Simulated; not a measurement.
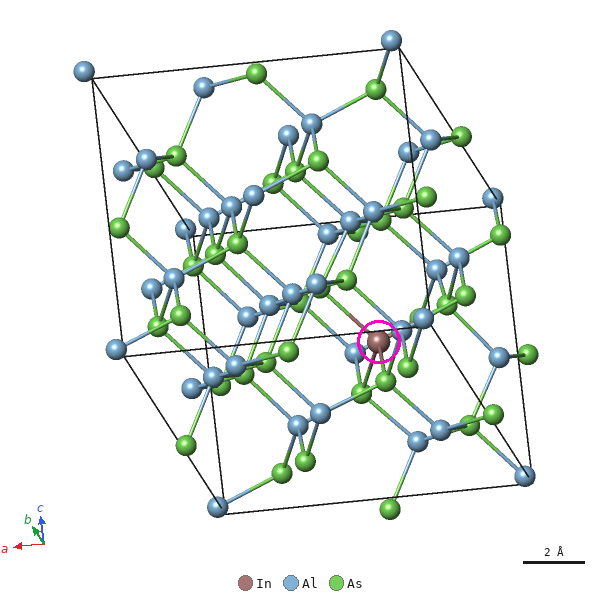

View from a general direction, drawn as a ball-and-stick model. Thin lines show the supercell, with boundary atoms drawn in all their periodic places. The host is AlAs, in a cell of 48 sites, and the cell carries a charge of -1. A ring marks the defect's site.

### Name the defect and give its surroundings.

Indium on an aluminium site (a substitutional impurity). It is bonded to four As in a tetrahedral arrangement at about 2.6 Å.

Method: DFT PBE, scalar-relativistic, plane waves, PAW; plane waves to 420 eV, 2×2×2 k-points, Gaussian smearing of 0.01 eV, collinear spins.

### Does the defect carry a magnetic moment?

No net moment in this solution.

The atoms were relaxed in the host's cell with the program, DFT PBE, scalar-relativistic, plane waves, PAW.

The PBE relaxation behind this (48 atoms in its input) took 6.5 min on 4 threads of AMD EPYC 7R43 (Zen 3), with a peak memory of 5.3 GiB. The machine was shared, and the program was a development build.
